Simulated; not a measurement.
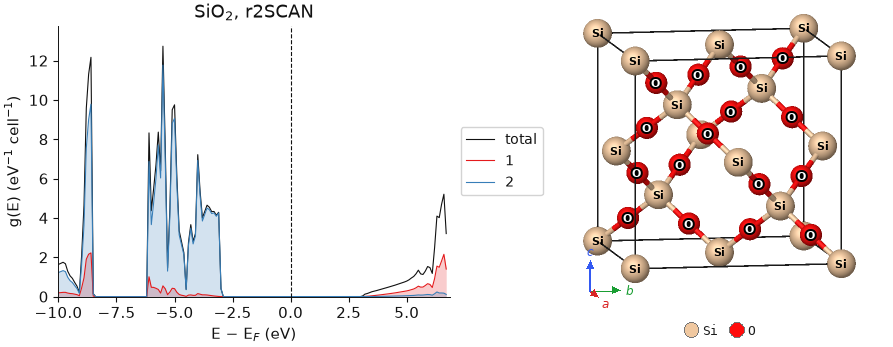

Density of states, beside the structure. Energies are counted from the Fermi level. The partial curves are projected on Löwdin-orthogonalised atomic shells; they sum to less than the total at higher energies, where shells without a projector contribute.

System: SiO$_{2}$, space group Fd-3m, 6 atoms in the cell.

Method: DFT r2SCAN, scalar-relativistic, plane waves, PAW, no spin polarisation, 6×6×6 k mesh, 500 eV cutoff.

Question: The numbered curves are projections. Which is which? The candidates: O 2p, Si 3p.

Answer: 1 is Si 3p; 2 is O 2p.

Question: Metal or insulator, going by the density of states?

Answer: There is a gap; over the k points computed it is 6.05 eV.

The r2SCAN single point behind this (6 atoms in its input) needed 99 s of wall time on one thread (processor not recorded). The program was a development build.
